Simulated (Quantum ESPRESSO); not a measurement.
Relaxation of cell and atoms of Ta$_{2}$N (part 4 of 4)

Continued. System: Ta$_{2}$N (P-3m1, 3 atoms in the cell). Method: Kohn-Sham DFT of a periodic cell, PBEsol, GBRV 1.5 PBEsol, no spin polarisation (Quantum ESPRESSO 7.5); cutoff 870.76 eV, 10×10×6 k-mesh, fermi-dirac of 0.05 eV. The structure derives from a Materials Project entry.

Geometry of the input (Å; fractional positions):
```
3.1129  0.0000  0.0000
-1.5564  2.6958  0.0000
0.0000  0.0000  4.8698
Ta 0.3333  0.6667  0.2547
Ta 0.6667  0.3333  0.7453
N  0.0000  0.0000  0.0000
```

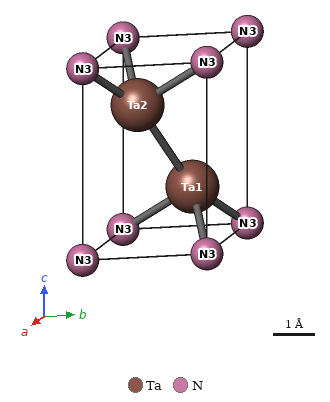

The input geometry (ball-and-stick view of the cell of the calculation, seen slightly off an axis; atoms are numbered from 1 in the order of the input). An atom can appear more than once, as a periodic image.

### Output, continued
```
   -48.4150 -48.3489 -15.3975 -14.8639 -14.8455 -14.7368 -14.6246 -14.5402
     2.9098  11.9542  12.7728  13.8187  16.3386  17.6228  19.1211  19.3706
    20.3739  21.1495  22.0709  22.6889  23.6776  24.2346  26.0698

          k = 0.1012 0.1753 0.2147 (  2311 PWs)   bands (ev):

   -48.4011 -48.3628 -15.2748 -14.9232 -14.8046 -14.7441 -14.6564 -14.6189
     2.9733  11.7280  13.0271  13.7599  16.5860  17.5572  18.4709  19.6282
    20.5223  21.7887  22.3396  22.7356  23.3672  24.2933  24.7842

          k = 0.1012 0.1753-0.3221 (  2306 PWs)   bands (ev):

   -48.3840 -48.3800 -15.1502 -15.0372 -14.7363 -14.7292 -14.6971 -14.6786
     3.0054  11.6372  13.1292  13.7378  16.7977  17.6190  17.9616  19.5928
    21.3173  21.7213  22.1041  22.7407  23.5604  23.7722  25.3735

          k = 0.1012 0.2922 0.0000 (  2314 PWs)   bands (ev):

   -48.4014 -48.3388 -15.3321 -15.0682 -14.9835 -14.8078 -14.6518 -14.5607
     3.1462  11.9965  12.7823  13.7340  16.4188  17.0728  18.2570  20.2149
    21.0313  22.0403  22.4313  23.3497  24.6436  24.9274  26.0516

          k = 0.1012 0.2922 0.1074 (  2315 PWs)   bands (ev):

   -48.3973 -48.3430 -15.3396 -15.0313 -14.9732 -14.8145 -14.6720 -14.5755
     3.1386  12.2571  12.6861  13.7327  16.4233  17.0955  18.4018  19.5238
    20.9200  21.9955  22.6347  23.3831  24.0276  25.1988  26.5957

          k = 0.1012 0.2922 0.2147 (  2321 PWs)   bands (ev):

   -48.3859 -48.3545 -15.3144 -15.0779 -14.8754 -14.8053 -14.7117 -14.6261
     3.1528  12.4770  12.5956  13.6766  16.4478  17.3127  18.5434  19.1380
    20.7236  22.0756  22.5098  23.3930  23.6376  25.7092  25.9529

          k = 0.1012 0.2922-0.3221 (  2316 PWs)   bands (ev):

   -48.3718 -48.3686 -15.2603 -15.1555 -14.7977 -14.7851 -14.7153 -14.6996
     3.1748  12.2200  12.7953  13.6446  16.6638  17.4046  17.9707  19.9340
    20.9595  21.4955  22.6430  23.1925  23.8621  24.8455  26.3012

          k = 0.1012 0.4091 0.0000 (  2304 PWs)   bands (ev):

   -48.3808 -48.3359 -15.2878 -15.1746 -15.1015 -14.9046 -14.6861 -14.6398
     3.3562  11.7017  13.2607  13.5800  15.9765  17.1992  18.1300  20.9678
    21.8732  22.6863  23.3950  23.8975  24.7887  25.4855  26.1522

          k = 0.1012 0.4091 0.1074 (  2307 PWs)   bands (ev):

   -48.3778 -48.3389 -15.3713 -15.1485 -15.0311 -14.8954 -14.7150 -14.6310
     3.3243  11.9437  13.2485  13.5827  16.2333  17.0169  18.0459  20.0881
    21.5845  22.7607  23.3451  23.8073  24.5990  26.2500  26.5214

          k = 0.1012 0.4091 0.2147 (  2308 PWs)   bands (ev):

   -48.3696 -48.3471 -15.4111 -15.2267 -14.9133 -14.8334 -14.7614 -14.6431
     3.3109  12.0731  13.1981  13.5331  16.5263  17.2302  18.4087  19.0821
    21.3305  22.2972  23.1298  24.1523  24.3576  26.3956  26.9530

          k = 0.1012 0.4091-0.3221 (  2308 PWs)   bands (ev):

   -48.3596 -48.3572 -15.3838 -15.3045 -14.8502 -14.8395 -14.7107 -14.6993
     3.3294  11.9023  13.1650  13.5469  16.9236  17.2130  18.2799  19.5972
    21.2345  21.7462  23.1931  23.9537  24.7026  25.9026  26.8284

          k = 0.1012 0.5260 0.0000 (  2298 PWs)   bands (ev):

   -48.3655 -48.3366 -15.3988 -15.1789 -15.0621 -14.9621 -14.7217 -14.7064
     3.4544  11.6118  13.4344  13.4762  15.6654  17.3761  18.3932  21.6283
    22.0474  23.4473  24.1308  24.2710  24.8881  25.0040  26.5174

          k = 0.1012 0.5260 0.1074 (  2306 PWs)   bands (ev):

   -48.3636 -48.3385 -15.4406 -15.2279 -15.0128 -14.9155 -14.7490 -14.6801
     3.4323  11.6875  13.3900  13.5252  15.9639  17.3149  18.2768  20.7241
    22.0311  23.3246  24.0343  24.1435  24.9087  25.6310  26.9634

          k = 0.1012 0.5260 0.2147 (  2303 PWs)   bands (ev):

   -48.3583 -48.3438 -15.4768 -15.3298 -14.9504 -14.8083 -14.7923 -14.6607
     3.4143  11.6806  13.3372  13.5184  16.5990  17.5160  18.3154  19.5464
    21.8251  22.8444  23.6308  24.3873  24.8895  26.3331  27.5120

          k = 0.1012 0.5260-0.3221 (  2308 PWs)   bands (ev):

   -48.3518 -48.3503 -15.4607 -15.4046 -14.8829 -14.8732 -14.7011 -14.6924
     3.4183  11.5865  13.3076  13.5125  16.9854  17.7330  18.4061  19.1265
    21.7629  22.4226  23.4710  24.6165  24.8768  26.4617  27.6909

          k = 0.2025 0.3507 0.0000 (  2315 PWs)   bands (ev):

   -48.3832 -48.3360 -15.2411 -15.1561 -15.1255 -14.8686 -14.7379 -14.6284
     3.3381  11.8917  13.2316  13.4809  16.5696  16.7324  17.8456  20.7565
    21.6292  22.8649  23.3704  23.4354  25.3124  25.5343  25.5599

          k = 0.2025 0.3507 0.1074 (  2322 PWs)   bands (ev):

   -48.3800 -48.3392 -15.2938 -15.1885 -15.0088 -14.8983 -14.7518 -14.6152
     3.3354  11.9784  13.1747  13.4161  16.6534  16.9230  17.9687  20.1725
    21.6548  22.5309  23.4921  23.5471  24.8661  25.7965  25.9236

          k = 0.2025 0.3507 0.2147 (  2302 PWs)   bands (ev):

   -48.3714 -48.3478 -15.3371 -15.2254 -14.9180 -14.8829 -14.7678 -14.6229
     3.3302  12.1989  12.9435  13.3833  17.0146  17.0970  18.2577  19.4511
    21.2600  21.9139  23.6254  23.9839  24.4212  25.6280  26.4191

          k = 0.2025 0.3507-0.3221 (  2314 PWs)   bands (ev):

   -48.3609 -48.3584 -15.3413 -15.2564 -14.8898 -14.8874 -14.6940 -14.6843
     3.3276  12.3725  12.7667  13.3746  17.0793  17.4916  17.9935  19.6816
    20.5714  21.7175  23.8847  24.0942  24.4939  25.0363  26.8167

          k = 0.2025 0.4675 0.0000 (  2312 PWs)   bands (ev):

   -48.3656 -48.3365 -15.3264 -15.1567 -15.0639 -14.9738 -14.8014 -14.7171
     3.4563  11.9542  13.2383  13.5188  16.3277  17.0789  17.7344  21.1359
    22.3237  22.8548  23.2894  24.0773  25.1313  25.9696  26.8801

          k = 0.2025 0.4675 0.1074 (  2307 PWs)   bands (ev):

   -48.3636 -48.3385 -15.3578 -15.2129 -15.0280 -14.9341 -14.8253 -14.6775
     3.4476  12.0259  13.1452  13.5056  16.5946  17.1296  17.7487  20.5318
    22.1487  22.6889  23.4532  24.2084  24.9793  25.9615  27.3275

          k = 0.2025 0.4675 0.2147 (  2299 PWs)   bands (ev):

   -48.3583 -48.3438 -15.3962 -15.2796 -15.0320 -14.9128 -14.7654 -14.6424
     3.4460  12.0769  12.9274  13.4525  17.1093  17.4786  18.0776  19.5110
    21.5295  22.3831  23.9216  24.0777  24.9492  26.1871  27.7730

          k = 0.2025 0.4675-0.3221 (  2302 PWs)   bands (ev):

   -48.3518 -48.3503 -15.3908 -15.3345 -14.9882 -14.9705 -14.6727 -14.6682
     3.4532  12.0112  12.8618  13.4241  17.5079  17.6390  18.1994  19.4368
    20.7695  22.3271  23.8168  24.7200  24.8956  25.8078  27.9982

          k = 0.2025 0.5844 0.0000 (  2288 PWs)   bands (ev):

   -48.3567 -48.3389 -15.3727 -15.1394 -15.0448 -14.9888 -14.8219 -14.7783
     3.4922  12.0129  13.1344  13.6045  16.2055  17.2605  17.8442  21.3750
    22.0776  22.9916  23.8418  23.9692  24.5499  26.4184  27.5759

          k = 0.2025 0.5844 0.1074 (  2299 PWs)   bands (ev):

   -48.3555 -48.3401 -15.3847 -15.2008 -15.0984 -14.8806 -14.8603 -14.7168
     3.4947  11.9602  13.0717  13.5775  16.4343  17.4109  17.9218  21.0145
    21.9474  22.8649  23.4403  24.2726  24.7747  26.1639  28.1548

          k = 0.2025 0.5844 0.2147 (  2290 PWs)   bands (ev):

   -48.3523 -48.3433 -15.4055 -15.3066 -15.0858 -14.9335 -14.7445 -14.6566
     3.4996  11.8747  12.9400  13.5077  17.0431  17.7498  18.1194  19.9548
    21.9277  22.2858  23.3874  24.4499  25.2905  25.9304  28.0136

          k = 0.2025 0.5844-0.3221 (  2298 PWs)   bands (ev):

   -48.3483 -48.3473 -15.4024 -15.3663 -15.0292 -15.0044 -14.6642 -14.6616
     3.5020  11.8402  12.8734  13.4656  17.6495  17.7399  18.3901  19.1876
    21.8783  22.0220  23.3056  24.6775  25.2909  26.1983  27.7037

          k = 0.3037 0.5260 0.0000 (  2299 PWs)   bands (ev):

   -48.3521 -48.3410 -15.3387 -15.1259 -15.0521 -14.9454 -14.9161 -14.8137
     3.5055  12.3476  12.8600  13.7038  16.6174  17.2136  17.4553  21.1477
    21.9818  23.0357  23.2052  24.1309  24.2578  27.2765  28.3685

          k = 0.3037 0.5260 0.1074 (  2298 PWs)   bands (ev):

   -48.3513 -48.3417 -15.3234 -15.2064 -15.1188 -14.9519 -14.8401 -14.7464
     3.5145  12.2792  12.7589  13.6671  16.8126  17.3943  17.6144  21.0554
    21.7955  22.4371  23.3676  24.1204  24.5804  26.9616  28.7243

          k = 0.3037 0.5260 0.2147 (  2298 PWs)   bands (ev):

   -48.3493 -48.3437 -15.3167 -15.2892 -15.1708 -15.0177 -14.7176 -14.6659
     3.5324  12.1711  12.5489  13.5936  17.2874  17.8158  17.9613  20.6475
    20.9783  21.9758  23.7272  24.2712  25.1801  26.4182  27.8822

          k = 0.3037 0.5260-0.3221 (  2292 PWs)   bands (ev):

   -48.3468 -48.3462 -15.3375 -15.3156 -15.1322 -15.0843 -14.6522 -14.6514
     3.5414  12.1337  12.4366  13.5568  17.6060  18.0652  18.1791  20.2890
    20.4845  21.8200  23.9260  24.5699  25.6419  25.9334  27.6204

          k = 0.0000 0.1169-0.1074 (  2317 PWs)   bands (ev):

   -48.4254 -48.3529 -15.4452 -14.7680 -14.7343 -14.6846 -14.5934 -14.5311
     2.7401  11.5337  13.3225  13.8006  16.0020  18.2858  19.2730  19.8981
    19.9088  20.8027  21.9851  22.1767  22.1870  24.4281  25.8596

          k = 0.0000 0.1169-0.2147 (  2317 PWs)   bands (ev):

   -48.4103 -48.3683 -15.2804 -14.8146 -14.7308 -14.7092 -14.6221 -14.6189
     2.8429  11.2545  13.4547  13.7291  16.5308  17.8688  18.6672  19.4656
    20.8662  21.7731  22.2585  22.4388  22.9073  23.4142  24.3977

          k = 0.0000 0.2338-0.1074 (  2314 PWs)   bands (ev):

   -48.4102 -48.3471 -15.3704 -14.9407 -14.8588 -14.7910 -14.6135 -14.5451
     2.9965  11.9058  12.6882  13.7702  16.4919  17.4335  18.7147  20.3239
    20.6622  20.9617  22.3039  23.2114  23.5276  24.5173  25.2255

          k = 0.0000 0.2338-0.2147 (  2321 PWs)   bands (ev):

   -48.3970 -48.3604 -15.2660 -14.9924 -14.8422 -14.7591 -14.6462 -14.6246
     3.0442  11.7566  12.8983  13.7481  16.8007  17.1899  18.4130  20.2917
    20.8250  21.8470  21.9992  23.2462  23.3967  24.1106  24.5258

          k = 0.0000 0.3507-0.1074 (  2313 PWs)   bands (ev):

   -48.3901 -48.3412 -15.2920 -15.1551 -15.0181 -14.8546 -14.6441 -14.5897
     3.2634  11.5687  13.0165  13.7090  16.0533  17.4681  18.5866  21.2997
    21.3620  22.0968  22.1622  23.9132  24.5098  24.9161  25.1328

          k = 0.0000 0.3507-0.2147 (  2319 PWs)   bands (ev):

   -48.3799 -48.3515 -15.2998 -15.2133 -14.9062 -14.8150 -14.6849 -14.6358
     3.2608  11.6554  13.0167  13.7583  16.4377  17.1905  18.5452  21.3094
    21.3270  21.4787  22.2926  23.0700  24.4955  25.0146  25.4797

          k = 0.0000 0.4675-0.1074 (  2307 PWs)   bands (ev):

   -48.3718 -48.3384 -15.3859 -15.2397 -15.0395 -14.9025 -14.6717 -14.6543
     3.4182  11.3539  13.2813  13.6454  15.6717  17.6932  18.7231  21.7115
    21.9450  22.7202  23.3187  23.9574  24.7756  25.2921  26.1436

          k = 0.0000 0.4675-0.2147 (  2304 PWs)   bands (ev):

   -48.3648 -48.3454 -15.4162 -15.3512 -14.8846 -14.8571 -14.7188 -14.6602
     3.3934  11.3892  13.2283  13.7573  16.1870  17.7183  18.4953  20.7627
    21.5398  22.5344  23.0586  23.7134  25.4659  25.7383  26.2503

          k =-0.1012 0.2922-0.1074 (  2315 PWs)   bands (ev):

   -48.3973 -48.3430 -15.3170 -15.0624 -14.9724 -14.8226 -14.6630 -14.5693
     3.1680  11.9185  12.8116  13.6684  16.4570  17.2084  18.4729  20.0830
    21.1279  22.0088  22.5575  23.4766  24.2346  24.8084  25.5142

          k =-0.1012 0.2922-0.2147 (  2321 PWs)   bands (ev):

   -48.3859 -48.3545 -15.2825 -15.1160 -14.8812 -14.8122 -14.7012 -14.6183
     3.1824  12.0118  12.8234  13.6352  16.7977  17.0568  18.3863  20.0408
    21.0250  21.7932  22.6708  23.3399  23.9697  24.5258  25.5197

          k =-0.1012 0.4091-0.1074 (  2307 PWs)   bands (ev):

   -48.3778 -48.3389 -15.3020 -15.2263 -15.0375 -14.9010 -14.7036 -14.6229
     3.3748  11.5755  13.2316  13.5467  16.0340  17.4693  18.3756  21.1486
    21.9068  22.0978  23.2188  24.4284  24.4608  25.3372  25.7962

          k =-0.1012 0.4091-0.2147 (  2308 PWs)   bands (ev):

   -48.3696 -48.3471 -15.3370 -15.3030 -14.9261 -14.8444 -14.7481 -14.6315
     3.3613  11.6571  13.1781  13.5587  16.4931  17.4493  18.3616  20.8889
    21.0306  21.7890  23.3969  23.8172  24.9926  25.2773  26.1623

          k =-0.1012 0.5260-0.1074 (  2306 PWs)   bands (ev):

   -48.3636 -48.3385 -15.4194 -15.2480 -15.0214 -14.9206 -14.7401 -14.6769
     3.4582  11.5244  13.3728  13.4920  15.8532  17.6229  18.4392  21.3824
    21.8832  23.0899  23.7014  24.5290  24.8870  25.4824  26.5396

          k =-0.1012 0.5260-0.2147 (  2303 PWs)   bands (ev):

   -48.3583 -48.3438 -15.4487 -15.3580 -14.9551 -14.8232 -14.7800 -14.6539
     3.4402  11.5078  13.3024  13.5295  16.4428  17.8574  18.3125  20.1462
    21.9022  22.4738  23.6147  24.3693  25.2926  25.8412  27.2365

          k =-0.2025 0.4675-0.1074 (  2307 PWs)   bands (ev):

   -48.3636 -48.3385 -15.3252 -15.2504 -15.0242 -14.9451 -14.8154 -14.6756
     3.4636  11.8878  13.1717  13.4798  16.4821  17.3246  17.8677  21.0367
    21.8936  22.3899  23.5396  24.3921  25.0121  26.1049  26.8970

          k =-0.2025 0.4675-0.2147 (  2299 PWs)   bands (ev):

   -48.3583 -48.3438 -15.3451 -15.3351 -15.0302 -14.9137 -14.7659 -14.6387
     3.4621  11.8970  12.9997  13.4482  17.0105  17.6014  18.0286  20.6255
    20.6804  22.2993  23.8460  24.7844  24.8787  25.6888  27.5029

     the Fermi energy is    20.0911 ev

!    total energy              =    -303.80770960 Ry
     estimated scf accuracy    <          7.5E-13 Ry
     smearing contrib. (-TS)   =      -0.00095698 Ry
     internal energy E=F+TS    =    -303.80675262 Ry

     The total energy is F=E-TS. E is the sum of the following terms:
     one-electron contribution =     -26.34825118 Ry
     hartree contribution      =      31.26731108 Ry
     xc contribution           =     -89.53843914 Ry
     ewald contribution        =    -219.18737337 Ry

     convergence has been achieved in  11 iterations

     negative rho (up, down):  1.995E-01 0.000E+00

     Forces acting on atoms (cartesian axes, Ry/au):

     atom    1 type  1   force =    -0.00000000   -0.00000000    0.00005159
     atom    2 type  1   force =     0.00000000    0.00000000   -0.00005159
     atom    3 type  2   force =    -0.00000000   -0.00000000   -0.00000000

     Total force =     0.000073     Total SCF correction =     0.000005

     Computing stress (Cartesian axis) and pressure

     negative rho (up, down):  1.995E-01 0.000E+00
          total   stress  (Ry/bohr**3)                   (kbar)     P=        0.06
   0.00000080  -0.00000000   0.00000000            0.12       -0.00        0.00
  -0.00000000   0.00000080   0.00000000           -0.00        0.12        0.00
  -0.00000000  -0.00000000  -0.00000030           -0.00       -0.00       -0.04

=------------------------------------------------------------------------------=
   JOB DONE.
=------------------------------------------------------------------------------=
```

### Results in brief

```tsv
quantity	value
outcome	converged
space group (tolerance 0.01 Å)	P-3m1 (164)
electrons treated	31
free energy	−4133.5145 eV
Fermi energy	20.091 eV
gap on the k-point mesh	none (metallic)
pressure	0.01 GPa
final volume	39.58 Å³
largest force (length of the vector) at the end	0.001 eV/Å
final cell	a = 3.075 Å, b = 3.075 Å, c = 4.833 Å, α = 90.00°, β = 90.00°, γ = 120.00°
hardware	2 threads of Intel Xeon @ 2.70GHz, 189 GiB of memory available, shared host
wall time	6.2 min (CPU time 12 min)
peak memory	0.56 GiB
```

### Remarks

Further notes kept with the run: SCF correction compared to forces is large. Notes on the run: negative rho. Spin–orbit coupling is left out, which matters for Ta. The cell holds an odd number of electrons but the run has no spin polarisation, so a band is left half filled.
